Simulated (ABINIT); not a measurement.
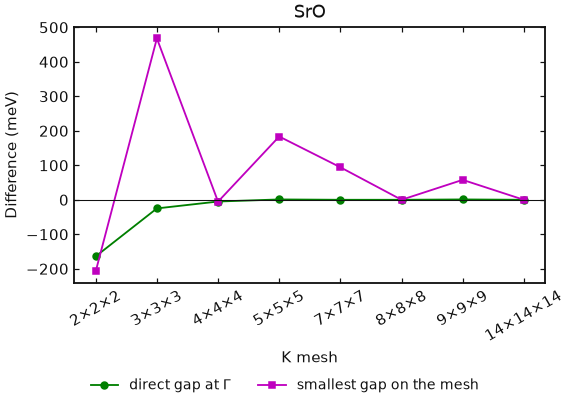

Gaps of rocksalt SrO, space group Fm-3m (No. 225), 2 atoms in the primitive cell (cubic a = 5.133 Å) as the k mesh is raised, all else fixed. The plot shows differences from the last run, and for the smallest gap from the finest mesh that holds both band edges. The cell is at 6 GPa in BLYP. Method: BLYP, JTH PAW PBE v2.0, no spin polarisation, no spin-orbit coupling, 626 eV cutoff (ABINIT).

**How well are these gaps converged with the k mesh?**

The direct gap at Γ starts −164 meV from the last run and stays within 10 meV of it from 4×4×4 on. The smallest gap needs the band edges (Γ and X) on the mesh. The meshes that have them give 3.240 eV (2×2×2), 3.442 eV (4×4×4), 3.448 eV (8×8×8) and 3.448 eV (14×14×14), the last being the best value; the others give 3.915 eV (3×3×3), 3.631 eV (5×5×5), 3.542 eV (7×7×7) and 3.505 eV (9×9×9).

| k mesh | direct gap at Γ (eV) | smallest gap on the mesh (eV) |
| --- | --- | --- |
| 2×2×2 | 4.101 | 3.240 |
| 3×3×3 | 4.240 | 3.915 |
| 4×4×4 | 4.260 | 3.442 |
| 5×5×5 | 4.266 | 3.631 |
| 7×7×7 | 4.265 | 3.542 |
| 8×8×8 | 4.265 | 3.448 |
| 9×9×9 | 4.266 | 3.505 |
| 14×14×14 | 4.265 | 3.448 |

The PAW data sets were made with another functional. LDA, GGA and most meta-GGA functionals understate gaps.

Time and hardware: 8 timed runs behind this (BLYP single point; inputs of 2 atoms) took 5.8 to 48 s of wall time each (median 11 s), on one thread of Arm Neoverse V2. Launch command: `abinit run.abi > log 2>&1`. The hosts were shared with other jobs, which can slow a run.
